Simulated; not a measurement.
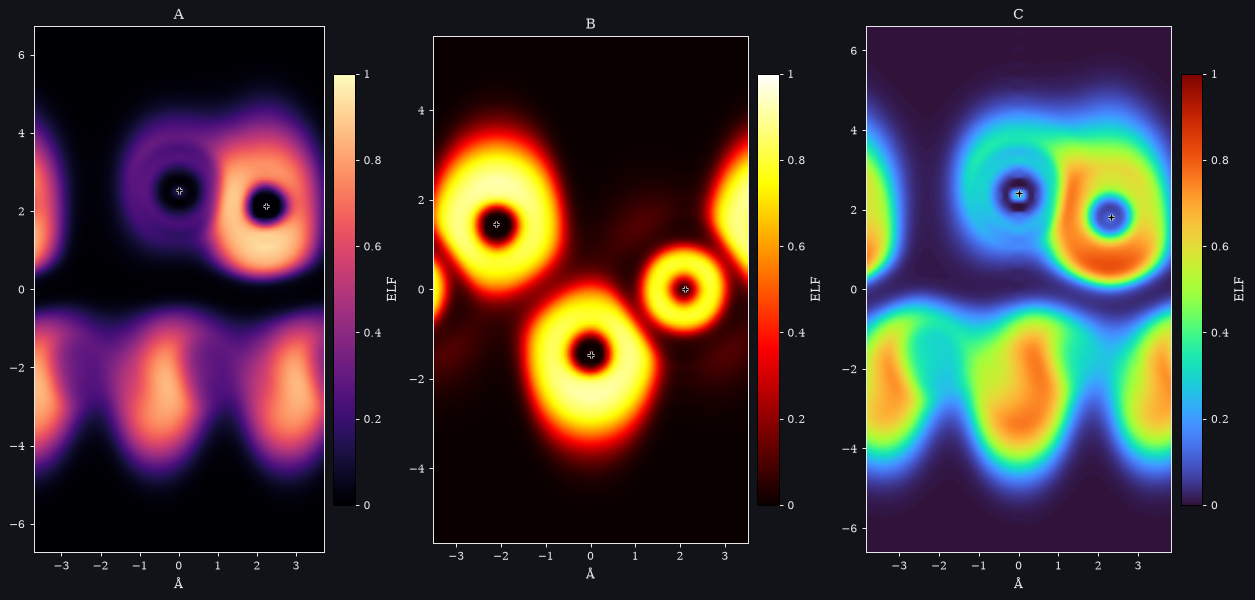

The ELF of 3 systems, each on a plane through atoms (crosses mark nuclei in the plane).

Level of theory: DFT PBE+D3(BJ), scalar-relativistic, plane waves, PAW.

System 1: GaP (slab), the (110) plane of the calculation cell, a cut from vacuum to vacuum. PAW files of the earlier set (soft_1).

```
CELL_PARAMETERS angstrom
3.88121 0.00000 0.00000
-1.94060 3.36122 0.00000
0.00000 0.00000 18.29361
ATOMIC_POSITIONS crystal
Ga 0.33333 0.66667 0.26768
P 0.66667 0.33333 0.24599
Ga 0.00000 0.50000 0.52224
P 0.33333 0.16667 0.50055
```

System 2: ZrS$_{2}$ (slab), the (110) plane of the calculation cell, a cut from vacuum to vacuum. PAW files of the earlier set (soft_1).

```xyz
3
Lattice="3.6488 0.0000 0.0000 -1.8244 3.1600 0.0000 0.0000 0.0000 31.8416" Properties=species:S:1:pos:R:3 pbc="T T T"
S     1.8244    1.0533   14.4622
Zr    0.0000    0.0000   15.9208
S     0.0000    2.1067   17.3795
```

System 3: GaAs (slab), the (110) plane of the calculation cell, a cut from vacuum to vacuum. PAW files of the earlier set (soft_1).

```
CELL_PARAMETERS angstrom
4.02415 0.00000 0.00000
-2.01208 3.48502 0.00000
0.00000 0.00000 18.67521
ATOMIC_POSITIONS crystal
Ga 0.33333 0.66667 0.27243
As 0.66667 0.33333 0.24096
Ga 0.44444 0.11111 0.49880
As 0.77778 0.77778 0.46734
```

> Match each panel to its system.

Panel A is system 1, GaP: the plane holds Ga and P. Ga–P (2.28 Å): the ELF peaks at about 0.90 in the valence shell of P, 0.9 Å from its nucleus, and is about 0.75 at the midpoint. Panel B is system 2, ZrS$_{2}$: the plane holds S and Zr. Zr–S (2.56 Å): the ELF peaks at about 0.85 in the valence shell of S, 0.8 Å from its nucleus, and is about 0.40 at the midpoint. Panel C is system 3, GaAs: the plane holds Ga and As. Ga–As (2.40 Å): the ELF is about 0.70 at the midpoint.

Wall times: PBE+D3(BJ) cell relaxation (3 atoms), 15 s; PBE+D3(BJ) single point (2 runs, 4 atoms), 37 to 78 s each. They ran on one thread of various AMD EPYC, Arm Neoverse and Intel Xeon processors. Launch command: `dft run input.yaml --threads 1 --pin off --max-ram 3072MiB --backend cpu --events-out ev --progress --plain --runs-dir out`. Each time covers all that its run computed. The hosts were shared, and the program was a development build.
